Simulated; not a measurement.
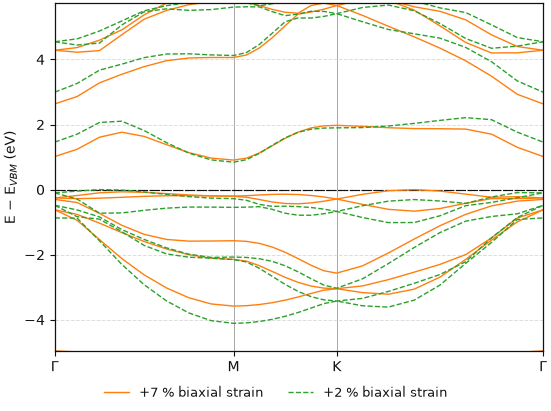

Band structures of SnSe2 (slab), 3 atoms in the cell, in two conditions, on a common k axis. Each is counted from its own valence-band top. DFT PBE+D3(BJ), scalar-relativistic, plane waves, PAW, no spin polarisation.

Question: What does the change do to the gap?

Answer: With +7 % biaxial strain the gap along the path is 0.91 eV, indirect; with +2 % biaxial strain the gap along the path is 0.84 eV, indirect. The change is −0.07 eV from the first to the second.

The top valence band spans 0.3 eV in the first set and 0.7 eV in the second.

Cost: of two timed runs behind this (PBE+D3(BJ) relaxation; inputs of 3 atoms), the shorter took 36 s of wall time and the longer 40 s, on 2 threads of Arm Neoverse V1. The hosts were shared with other jobs. The program was a development build.
